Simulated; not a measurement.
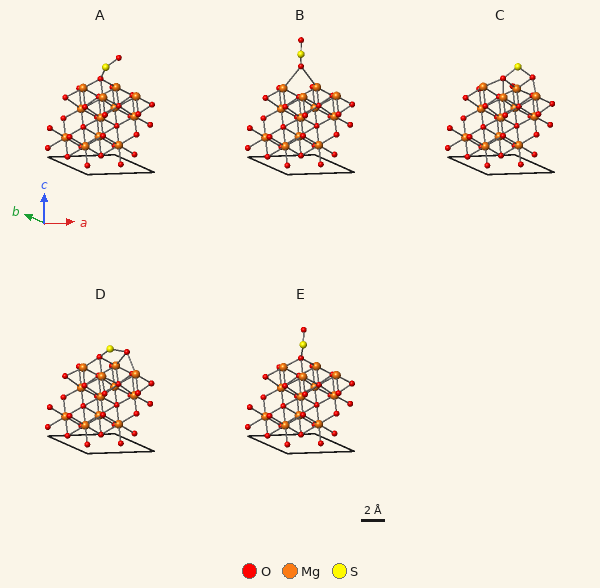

5 geometries from one constrained relaxation of a slab of composition Mg12SO14 (cut from the Fm-3m phase), in shuffled order. A ball-and-stick model of the cell of the calculation, outlined in the plane, without the vacuum (origin shifted), seen from a free direction.

Case: 1 SO2 a cell, donor, over a hollow Mg-Mg-Mg site. The slab is the (1 1 1) face of MgO with SO2 on it. 12 atoms are held fixed.

Level of theory: DFT PBE+D3(BJ), scalar-relativistic, plane waves, PAW. Set-up: plane-wave cutoff 420 eV; k-point mesh 3 × 3 × 1; occupations gaussian; smearing width 0.05 eV; no spin polarisation; dipole correction; atoms relaxed in a fixed cell; force threshold 0.04 eV/Å; at most 100 steps.

> Put them in the order of the run, from the start to the converged end.

B, E, A, D, C. They are steps 0, 9, 17, 25, 34, at +5.149 eV per cell of the calculation, +2.101 eV per cell of the calculation, +1.843 eV per cell of the calculation, +0.666 eV per cell of the calculation relative to the last. The energy falls by 5.149 eV per cell of the calculation in 34 geometry steps. Largest force component: 10 eV/Å at the start, 0.017 eV/Å at the end. The largest move is that of an O atom, 4.40 Å at 39° to the normal (−c side). By element the largest moves are O 4.40 Å, S 2.03 Å, Mg 0.15 Å. The lattice vectors keep their values. Some distances before and after: Mg–O 6.379 → 2.164 Å, Mg–O 5.852 → 2.043 Å, Mg–O 4.826 → 2.090 Å, Mg–O 2.871 → 2.043 Å. New bonds form, among them: Mg–O (2.87 → 2.04 Å), Mg–O (4.83 → 2.09 Å), Mg–O (5.85 → 2.04 Å), Mg–O (6.38 → 2.16 Å). Bond angles that change, for instance: O–S–O 120.0° → 100.9°, O–Mg–O 92.5° → 87.0°, O–Mg–O 92.5° → 97.9°.

Limits of the set-up: the periodic images lie only 6.0 Å apart, so the values are limited by the cell's size.

The PBE+D3(BJ) relaxation behind this (27 atoms in its input) took 16 min of wall time on 4 threads of Arm Neoverse V2, with a peak memory of 2.2 GiB. The command was `dft run input.yaml --threads 4 --pin off --max-ram 10240MiB --backend cpu --events-out ev --progress --plain --runs-dir out`. The host was shared with other jobs. The program was a development build.
